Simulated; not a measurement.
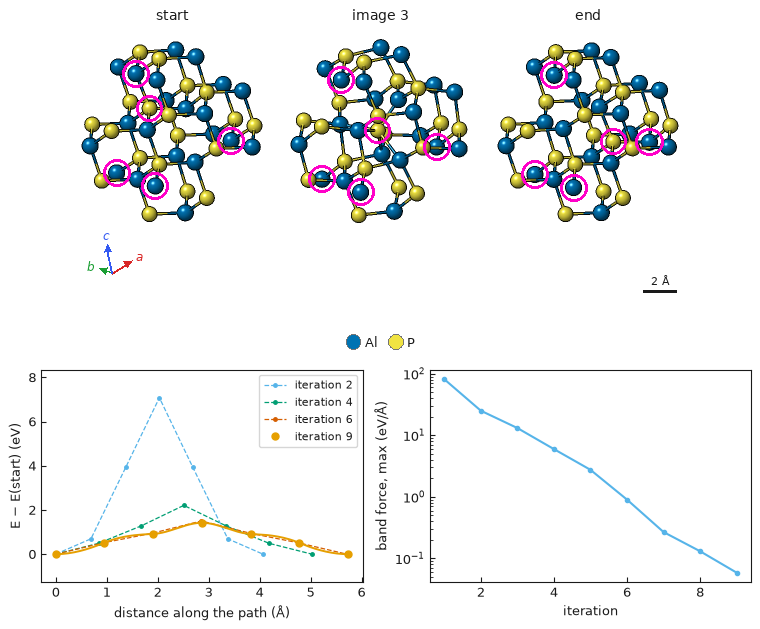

A nudged-elastic-band calculation for a defect cell of composition Al$_{8}$P$_{7}$ with a P vacancy (15 atoms in the cell). Images are numbered from 0 (start) to 6 (end). The plot follows the band through its iterations. The picture is a ball-and-stick view of the atoms within 6.1 Å of the middle of the path, seen slightly off an axis. The atoms that move most are ringed. Bonds to atoms that aren't drawn are left out.

Method: DFT, PAW plane waves, PBE. Run with plane-wave cutoff 420 eV; k-point mesh 2 × 2 × 2; Gaussian smearing 0.1 eV; 5 movable images; climbing image; force threshold 0.1 eV/Å; iteration limit 40.

Question: Did the band converge, and can the barrier be trusted?

Answer: The run is converged, with reservations. The band converged in 9 iterations. The largest component of the band force went from 81 to 0.059 eV/Å. The climbing image converged on the top of the path. Its curvatures weren't checked. The force threshold of 0.1 eV/Å is loose, so the barrier is approximate. The first iteration put the highest image at 25.88 eV. The barrier is about 1.42 eV in both directions, with image 3 at the top; the ends have the same energy.

Limits of the set-up: the k-point mesh may be coarse for a cell with partly filled bands; the periodic images lie only 7.7 Å apart, so the values are limited by the cell's size.

The run behind this (15 atoms in its input) took 82 s of wall time on 4 threads of Intel Xeon Platinum 8488C (Sapphire Rapids), with a peak memory of 1.1 GiB. Command: `dft run input.yaml --threads 4 --pin off --max-ram 8192MiB --backend cpu --events-out ev --progress --plain --runs-dir out`. The host was shared with other jobs. The program was a development build.
